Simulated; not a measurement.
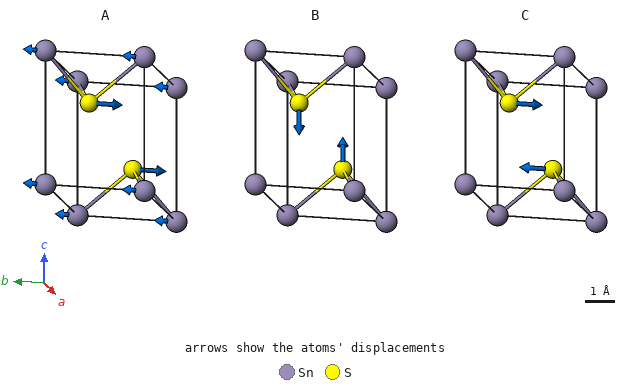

Three optical modes of crystalline SnS$_{2}$ relaxed at 20 GPa at the zone centre, in no order (one member of each degenerate set). The blue arrows give the relative displacements of the atoms. A ball-and-stick model of the cell of the calculation, seen from a free direction.

Level of theory: DFT PBEsol, scalar-relativistic, plane waves, PAW. Set-up: plane-wave cutoff 420 eV; k-point mesh 12 × 12 × 8; occupations fermi dirac; smearing width 0.15 eV; target pressure 20 GPa; no spin polarisation.

The frequencies depend somewhat on the k-mesh and the smearing.

> Order them from the lowest to the highest frequency (imaginary ones first).

A (247 cm⁻¹), C (298 cm⁻¹), B (341 cm⁻¹). A, E_u: The S sublattice moves against the Sn sublattice, along b; the kinetic energy is shared as S 65 %, Sn 35 %. C, E_g: The Sn atoms stay at rest; all motion is along b; atoms of one kind move against one another, with no net shift of their sublattice. B, A₁g: The Sn atoms stay at rest; all motion is along c; atoms of one kind move against one another, with no net shift of their sublattice. The crystal is metallic in this run.

The PBEsol phonon run behind this took 75 s (wall time) on one thread of Intel Xeon Platinum 8488C (Sapphire Rapids), with a peak memory of 1.2 GiB. The command was `dft run input.yaml --threads 1 --pin off --max-ram 3072MiB --backend cpu --events-out ev --progress --plain --runs-dir out`. The host was shared, so the time is rough. The program was a development build.
